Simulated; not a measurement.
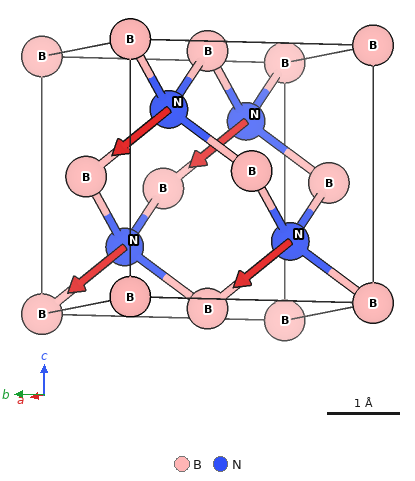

A scan of crystalline BN (F-43m): the whole N sublattice is shifted rigidly, towards the nearest copy of atom 1 (B) at 1.570 Å, all else fixed. The picture shows the reference cell. The red arrows give the direction of positive displacement. The picture is a ball-and-stick view of the conventional cell (4 times the calculation's cell), seen from a free direction. Lengths and directions refer to the drawn axes.

All numbers below come from DFT PBE, scalar-relativistic, plane waves, PAW. Set-up: plane-wave cutoff 420 eV; k-point mesh 12 × 12 × 12; occupations gaussian; smearing width 0.05 eV; no spin polarisation. Energies (free energies at the smearing named) are counted from the cell as listed in its source, which wasn't relaxed.

```xyz
2
Lattice="0.0000 1.8130 1.8130 1.8130 0.0000 1.8130 1.8130 1.8130 0.0000" Properties=species:S:1:pos:R:3 pbc="T T T"
B     0.0000    0.0000    0.0000
N     2.7195    2.7195    2.7195
```

Q: Give the energy at each point (the displacement: −0.1000, −0.0750, −0.0500, −0.0250, 0.0000, 0.0250, 0.0500, 0.0750, 0.0875, 0.1000 Å).

A:
| displacement (Å) | ΔE (meV/cell) |
| --- | --- |
| −0.1000 | 100.0 |
| −0.0750 | 58.7 |
| −0.0500 | 27.2 |
| −0.0250 | 7.1 |
| 0.0000 | 0.0 |
| 0.0250 | 7.7 |
| 0.0500 | 31.8 |
| 0.0750 | 74.0 |
| 0.0875 | 102.5 |
| 0.1000 | 136.3 |

Of the computed points the lowest is at the displacement 0.00 Å, 0.0 meV/cell. At the ends of the scan the energy is 100.0 meV/cell (−0.10 Å) and 136.3 meV/cell (0.10 Å). A fit over the points gives a curvature at zero of about 24 eV/Å² per cell. The well is lopsided: at ±0.1000 Å the energy is 1.4 times higher on the positive side. At the highest point the shortest interatomic distance is 1.47 Å, against 1.57 Å in the reference. The distortion takes the space group from F-43m to R3m.

As a plot:

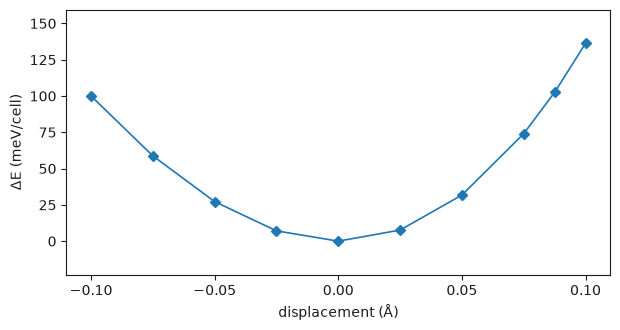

Cost: 10 of the runs behind this (PBE single point; inputs of 2 atoms) took 0.98 to 5.1 s of wall time each (median 2.7 s), on one thread of Intel Xeon Platinum 8259CL (Skylake/Cascade Lake). Launch command: `dft run input.yaml --threads 1 --pin off --max-ram 2560MiB --backend cpu --events-out ev --progress --plain --runs-dir out`. The hosts were shared with other jobs. The program was a development build.
